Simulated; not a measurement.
# W: 6 runs along one coordinate

System: W (1 atom in the cell).
Method: DFT PBE, scalar-relativistic, plane waves, PAW, PAW set soft_1, no spin polarisation.

The 6 runs differ only in the geometry, by a strain of the cell at fixed fractional positions. Against run 3, the strain is εxx = 0.02 η, εxy = η, εxz = η, εyy = 0.02 η, εyz = η and εzz = 0.02 η. The structure derives from an entry of the Crystallography Open Database.

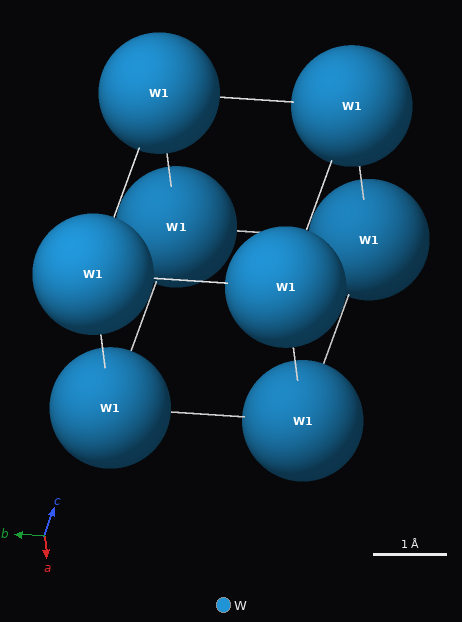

Figure 1. The structure of run 3 (spheres-only view of the cell of the calculation, seen at an oblique angle; atoms are numbered from 1 in the order of the input).

**Input of run 3**
```yaml
crystal:
  lattice:
    - [-1.6289396802, 1.5918495849, 1.5918495849]
    - [1.5918495849, -1.6289396802, 1.5918495849]
    - [1.5918495849, 1.5918495849, -1.6289396802]
  atoms:
    - { symbol: W, position: [0.0, 0.0, 0.0] }
basis:
  ecutwfc: 420
kpoints:
  mp_grid: { grid: [20, 20, 20] }
hamiltonian:
  xc: pbe
  pseudopotentials: { kind: paw, paw: { folder: soft_1 } }
scf:
  occupations: { method: gaussian, width: 0.15 }
output:
  forces: true
  stress: true
  eigenvalues: true
```

Command:
```bash
dft run input.yaml --threads 1 --pin off --max-ram 2048MiB --backend cpu --events-out ev --progress --plain --runs-dir out
```

Lattice vectors (Å) and fractional positions of run 3:
```
  -1.628940    1.591850    1.591850
   1.591850   -1.628940    1.591850
   1.591850    1.591850   -1.628940
W   0.000000  0.000000  0.000000
```

Run 4 differs from it as follows:
```diff
-    - [-1.6289396802, 1.5918495849, 1.5918495849]
-    - [1.5918495849, -1.6289396802, 1.5918495849]
-    - [1.5918495849, 1.5918495849, -1.6289396802]
+    - [-1.5547594896, 1.5918495849, 1.5918495849]
+    - [1.5918495849, -1.5547594896, 1.5918495849]
+    - [1.5918495849, 1.5918495849, -1.5547594896]
```

**Results, with one run withheld**

| run | strain parameter η (%) | free energy per atom, from the lowest run given (meV) | pressure (GPa) |
| --- | --- | --- | --- |
| 1 | −2.3632 | 121.14 | 4.28 |
| 2 | −1.1841 | 42.47 | 1.82 |
| 3 | 0.0000 | 0.00 | 0.43 |
| 4 | 2.3581 | ? | ? |
| 5 | 3.5422 | 30.90 | 1.62 |
| 6 | 4.7213 | 78.95 | 3.39 |

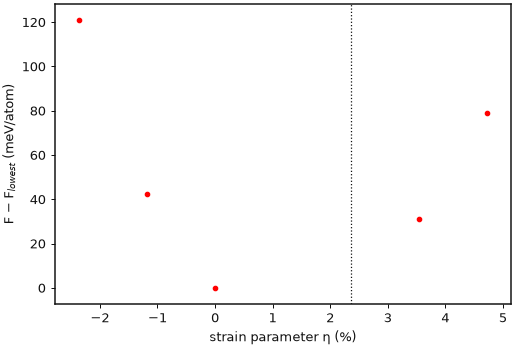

Figure 2. Free energy per atom of the runs given; the dotted line marks run 4.

What should run 4 give?

A cubic polynomial in the coordinate, fitted to the 5 runs given, misses them by at most 0.47 meV per atom. With x = η − 0.9432, it reads F = −13.025 − 4.1074 x + 9.3868 x² − 0.49272 x³ (meV per atom). At run 4 it gives −1.44 meV per atom, and the run itself gives −1.12. The fit has its minimum at η = 1.1659 %.

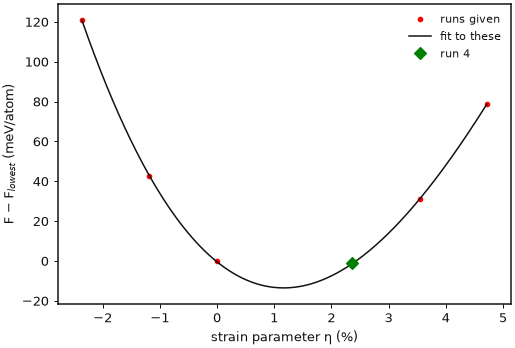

Figure 3. The fit and the withheld run.

**Output, shortened to warnings, some set-up lines, iterations and results (run 4)**
```
Basis set: ecut = 420 eV, 321 PW (Γ), exchange–correlation on 40×40×40 points (8 copies of the dense FFT grid, shifted against one another)
Symmetry: 12 space group operations
k-points: 781 of 8000
Initial density: superposition of atomic densities (chi_scale 0.1, normalization cell)
[...]
SCF iter   1: F=—  HF=-10386.112527 eV  |F-HF|=—  |Δ(HF+E_count)|=         —  Δρ=6.31e-2  dr2=5.58e-1  ethr=3.10e-3  ⟨swp⟩=5.0  Hψ=44956  notcnv=0
SCF iter   2: F=—  HF=-10385.920677 eV  |F-HF|=—  |Δ(HF+E_count)|=   1.92e-1  Δρ=2.31e-2  dr2=3.69e-2  ethr=3.10e-3  ⟨swp⟩=2.9  Hψ=21340  notcnv=0  defer=28
SCF iter   3: F=—  HF=-10385.915206 eV  |F-HF|=—  |Δ(HF+E_count)|=   5.47e-3  Δρ=7.01e-3  dr2=2.46e-3  ethr=2.64e-4  ⟨swp⟩=1.6  Hψ=9845  notcnv=0  defer=28
SCF iter   4: F=—  HF=-10385.915133 eV  |F-HF|=—  |Δ(HF+E_count)|=   7.25e-5  Δρ=2.38e-4  dr2=2.09e-6  ethr=1.76e-5  ⟨swp⟩=1.0  Hψ=8563  notcnv=0  defer=28
SCF iter   5: F=—  HF=-10385.915136 eV  |F-HF|=—  |Δ(HF+E_count)|=   2.35e-6  Δρ=6.11e-5  dr2=1.44e-7  ethr=7.14e-10  ⟨swp⟩=6.6  Hψ=42777  notcnv=0
SCF iter   6: F=-10385.915136 eV  HF=-10385.915136 eV  |F-HF|=1.25e-9  |Δ(HF+E_count)|=   2.08e-8  Δρ=4.39e-6  dr2=1.83e-9  ethr=7.14e-10  ⟨swp⟩=4.0  Hψ=25492  notcnv=0
SCF 1 converged in 6 iterations: F = -10385.915136 eV  dr2 = 1.83e-9
SCF converged after 6 iterations
Free energy (F): -10385.915136 eV
Harris-Foulkes:  -10385.915136 eV  (|F-HF|=1.25e-9)
Internal energy: -10385.910652 eV  (E = F + TS)
E sigma→0 (E₀):  -10385.912894 eV
Entropy (-TS):   -0.004484 eV (-4.484 meV/atom)
Fermi energy:    22.031739 eV
--- Per-component energies (eV) ---
  E_band       = -90.168874
  E_kinetic    = 420.903211
  E_local      = -553.900802  (includes V_loc(G=0)·N_el)
  E_nonlocal   = -25.501829
  E_hartree    = 230.883134
  E_xc         = -267.474317
  E_vxc        = -231.043322  (∫ρ·V_xc dr)
  E_paw        = -8577.777377  (= ΣΔE_a)
  E_vpaw       = -162.393283  (= ΣTr[D̂ρ^β])
  E_aug_tail   = 0.000148  (compensation charges beyond the density's cutoff)
  E_ewald      = -1613.042820
  E_smearing   = -0.004484  (= −TS)
  E_closure    = 0.000000  (closes the sum)
  Σ components = -10385.915136   (vs F -10385.915136, Δ=0.00e0)
--- Forces (eV/Å), atoms counted from 1 ---
  atom   1  W     -0.00000000     0.00000000    -0.00000000
  max |Σ_I F_I| component: 8.22e-33 eV/Å
--- Stress (GPa, compression-positive) ---
        0.442744      -3.292047      -3.292047
       -3.292047       0.442744      -3.292047
       -3.292047      -3.292047       0.442744
  P = ⅓ Tr σ = 0.4427 GPa (4.427 kbar)
```

Notes: Spin–orbit coupling is left out, which matters for W.

Run times: 6 timed runs behind this (PBE single point) took 5.8 to 6.5 s of wall time each (median 5.9 s), on one thread of Arm Neoverse V2. The hosts were shared, and the program was a development build.
